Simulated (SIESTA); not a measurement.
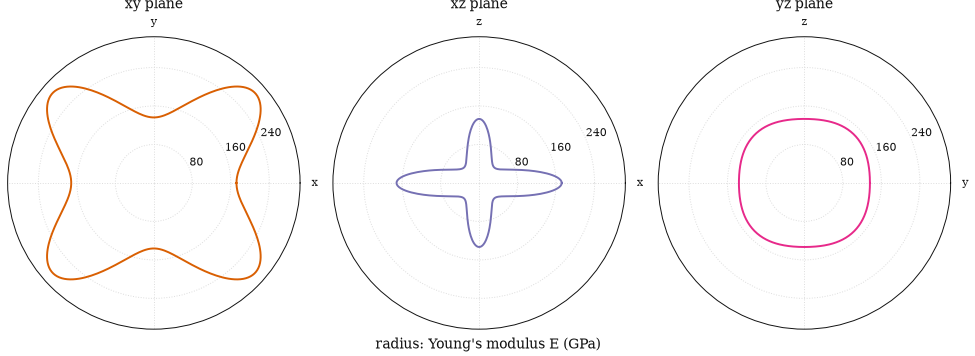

Plotted: Young's modulus as a function of direction in the xy, xz and yz planes.

Method: DFT in numerical atomic orbitals with pseudopotentials, no spin polarisation; elastic constants in Voigt order on the axes of the given cell (SIESTA 5.4.2). Level: PBEsol.

Question: For which of these solids was it computed?
A. TiSe₂, P-3m1 (No. 164), 21.5 Å³/atom
B. TiSi, Cmmm (No. 65), 14.2 Å³/atom
C. Sb, R-3m (No. 166), 30.4 Å³/atom

Answer: B, TiSi: E along x, y, z: 172, 136, 133 GPa. The others give: TiSe₂, E along x, y, z: 123, 123, 30.9 GPa; Sb, E along x, y, z: 58.8, 58.4, 44.4 GPa.

For Sb, limits of the calculation: mulliken charges of long orbitals.

For TiSe₂, limits of the calculation: mulliken charges of long orbitals.

For TiSi, limits of the calculation: mulliken charges of long orbitals.

Run times: 3 timed runs behind this (PBEsol elastic-constant; inputs of 2 to 3 atoms) took 11 to 34 min of wall time each, on one thread of various AMD EPYC and Arm Neoverse processors. The hosts were shared with other jobs.
